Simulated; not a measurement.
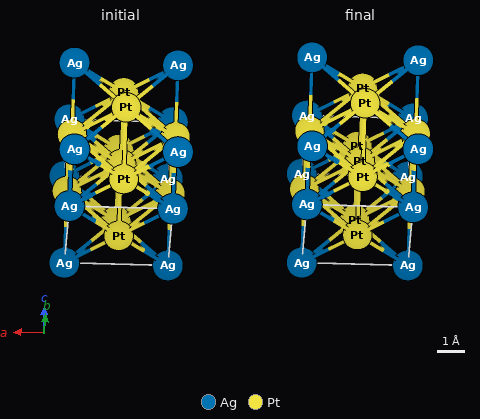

The structure of solid AgPt$_{3}$ (built on the database_221 type) (coarse preliminary run) before (left) and after (right) a relaxation, at one scale.

Style: ball-and-stick. Shown: the cell of the calculation, repeated 1 × 2 × 1 with one cell outlined, from a free direction.

Case: structure reported for this formula (Pm-3m, No. 221).

Computed with DFT PBE, scalar-relativistic, plane waves, PAW.

The input:
```yaml
crystal:
  lattice:
    - [3.9, 0.0, 0.0]
    - [0.0, 3.9, 0.0]
    - [0.0, 0.0, 3.9]
  atoms:
    - { symbol: Ag, position: [0.0, 0.0, 0.0] }
    - { symbol: Pt, position: [0.0, 0.5, 0.5] }
    - { symbol: Pt, position: [0.5, 0.0, 0.5] }
    - { symbol: Pt, position: [0.5, 0.5, 0.0] }
basis:
  ecutwfc: 420
kpoints:
  mp_grid: { grid: [4, 4, 4] }
hamiltonian:
  xc: pbe
scf:
  occupations: { method: gaussian, width: 0.1 }
  lower_state_search: "off"
output:
  forces: true
  stress: true
  eigenvalues: true
relax:
  adjacent_minimum: "off"
  f_tol: 0.04
  max_steps: 70
  cell: { stress_tol: 0.4 }
```

Command:
```bash
dft run input.yaml --threads 1 --pin off --max-ram 2560MiB --backend cpu --events-out ev --progress --plain --runs-dir out
```

Summarise the run.

Answer. The energy falls by 64.0 meV per atom in 3 accepted moves (4 points after the start). All forces vanish by symmetry, so only the cell relaxes. Pressure: 18.55 GPa at the start and 0.26 GPa at the end. The SCF was repeated once at an unchanged geometry on a basis and grid sized afresh for the cell, which shifted the energy by 0.5 meV per atom at most. No atom moves by more than 0.005 Å relative to the cell. The drawn cell changes as follows: a = b = c 3.900 → 4.000 Å (+2.6 %); the volume changes by +7.9 %. Some distances before and after: Pt2–Pt3 2.758 → 2.828 Å, Ag1–Pt2 2.758 → 2.828 Å. The space group stays Pm-3m (No. 221). Cost: 8.7 s on 1 thread of Arm Neoverse V1 (shared host), peak memory 0.32 GiB.

Limits of the set-up: the k-point mesh may be coarse for a cell with partly filled bands.
